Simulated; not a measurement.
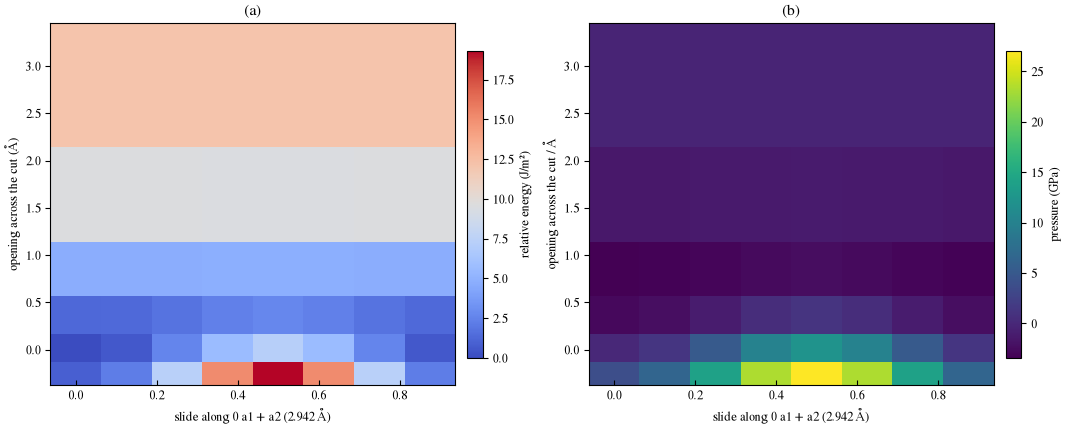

MgO (Fm-3m, No. 225; 12 atoms in the cell). 
- Rigid slide and opening across a plane, one cut a cell; the plane is (1 1 1) of the conventional cell, and the faces at the cut hold O and Mg.
- Coordinates scanned: (1) slide along 0 a1 + a2 (2.942 Å); (2) opening across the cut.
- Nothing is relaxed (rigid halves).
- The grid has 8 × 6 points; 30 points were computed and 18 follow by symmetry.
- Points are written as (first, second).
- All energies are given in J/m² relative to the lowest grid point.
- The band gap closes in part of the range.
- Theory: DFT LDA, scalar-relativistic, plane waves, PAW. Settings: cutoff 520 eV, k-mesh 9×9×2 in the order of the run's cell vectors, gaussian smearing 0.05 eV, no spin polarisation.

Panel (a) is the energy; panel (b) is the computed pressure, in GPa.

Drawn: one coloured cell a grid point.

How does the pressure vary over the map, and what is it at the lowest grid point?

It runs from −3.4 GPa at (0.000, 0.80 Å) to 27.1 GPa at (0.500, −0.25 Å). At the lowest grid point, (0.000, 0.00 Å), it is 0.0 GPa.

PAW datasets: the set soft_1.

Cost: the run behind this (12 atoms in its input) took 32 min (wall time) on 2 threads of Arm Neoverse N1. Command: `dft run input.yaml --threads 2 --pin off --max-ram 4096MiB --backend cpu --events-out ev --progress --plain --runs-dir out`. The host was shared, and the program was a development build.
